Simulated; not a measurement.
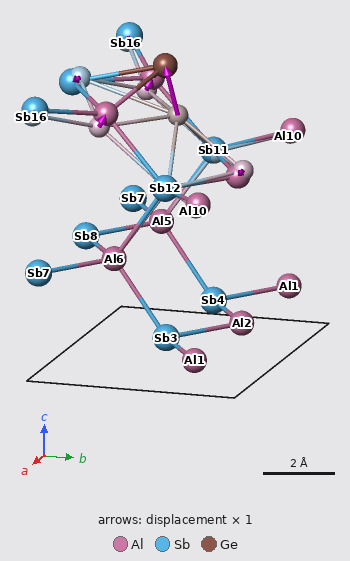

A constrained relaxation of a slab of composition Al8GeSb8 (cut from the F-43m phase). The starting structure is drawn faded, the final one solid; purple arrows show the displacements, at their true length.

The picture is a ball-and-stick view of the cell of the calculation, outlined in the plane, without the vacuum (origin shifted), seen slightly off an axis.

Case: Ge put at a hollow Al-Sb-Al site. The slab is the (1 1 0) face of AlSb with Ge on it. 8 atoms are held fixed.

Computed with DFT PBEsol, scalar-relativistic, plane waves, PAW. (plane-wave cutoff 420 eV; k-point mesh 3 × 5 × 1; occupations gaussian; smearing width 0.05 eV; collinear spin; dipole correction; atoms relaxed in a fixed cell; force threshold 0.03 eV/Å; at most 70 steps)

Q: Which element moves most?

A: Germanium: up to 1.47 Å, against 0.43 Å for aluminium.

Q: What did the optimiser do to the structure, and how much energy did it gain?

A: The Ge atom moves most: 1.47 Å at 15° to the normal (+c side). Largest moves by element: Ge 1.47 Å, Al 0.43 Å, Sb 0.26 Å. The cell doesn't change. Among the contacts that change: Al–Ge 2.421 → 3.737 Å, Ge–Sb 2.718 → 3.781 Å, Ge–Sb 3.028 → 2.838 Å, Al–Ge 2.719 → 2.578 Å. Near contacts open: Al–Ge (2.42 → 3.74 Å). Bond angles that change, for instance: Sb–Al–Ge 61.2° → 91.9°, Al–Sb–Ge 103.2° → 132.3°, Sb–Al–Ge 162.9° → 145.6°. Over 11 geometry steps the energy falls by 1.139 eV per cell of the calculation. Largest force component left free by the constraints: 2.1 eV/Å at the start, 0.0079 eV/Å at the end. The program noted that the starting moments weren't kept.

Limits of the set-up: the periodic images lie only 6.2 Å apart, so the values are limited by the cell's size.

Run time: the PBEsol relaxation behind this (17 atoms in its input) took 18 min (wall time) on 4 threads of Arm Neoverse V2, with a peak memory of 3.5 GiB. Command: `dft run input.yaml --threads 4 --pin off --max-ram 10240MiB --backend cpu --events-out ev --progress --plain --runs-dir out`. The host was shared, so the time is rough. The program was a development build.
